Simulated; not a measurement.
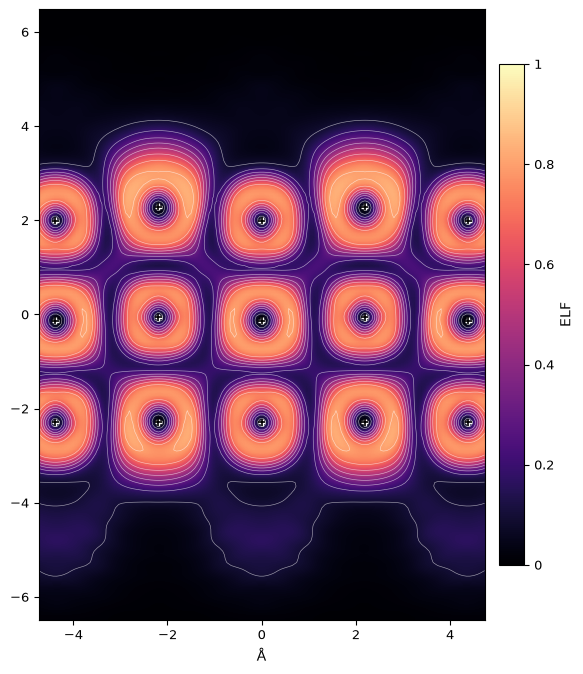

The ELF on a plane through atoms (crosses mark nuclei in the plane).

Method: DFT PBE+D3(BJ), scalar-relativistic, plane waves, PAW.

Candidates:
A. Ti16H2O (slab), a = 5.71 Å, b = 5.71 Å, c = 24.06 Å, α = 90.00°, β = 90.00°, γ = 90.00°. Relaxed with some atoms or directions held in place (force components of up to 0.5 eV/Å remain); computed without spin polarisation.
B. NbN (slab), a = 6.20 Å, b = 6.20 Å, c = 20.38 Å, α = 90.00°, β = 90.00°, γ = 90.00°. Relaxed with some atoms or directions held in place (force components of up to 1.2 eV/Å remain).
C. Ti, a = 4.04 Å, b = 4.04 Å, c = 4.04 Å, α = 90.00°, β = 90.00°, γ = 90.00°. Space group Fm-3m; computed without spin polarisation.

> Which candidate gave the map?

Candidate B: NbN on the (11̄0) plane of the calculation cell, a cut from vacuum to vacuum, which holds Nb and N. Nb–N (2.13 Å): the ELF peaks at about 0.80 in the valence shell of N, 0.6 Å from its nucleus, and drops to about 0.20 between the two atoms (no shared electron pair shows on this line). Nb–Nb (3.00 Å): the ELF is about 0.25 at the midpoint: no localised pair shows between them.

Wall times: PBE+D3(BJ) cell relaxation, 2.9 s; PBE+D3(BJ) relaxation (2 runs, 19 to 24 atoms), 42 s to 7.1 min each. They ran on 4 threads of various Arm Neoverse and Intel Xeon processors. This isn't a like-for-like benchmark. The hosts were shared with other jobs. The program was a development build.
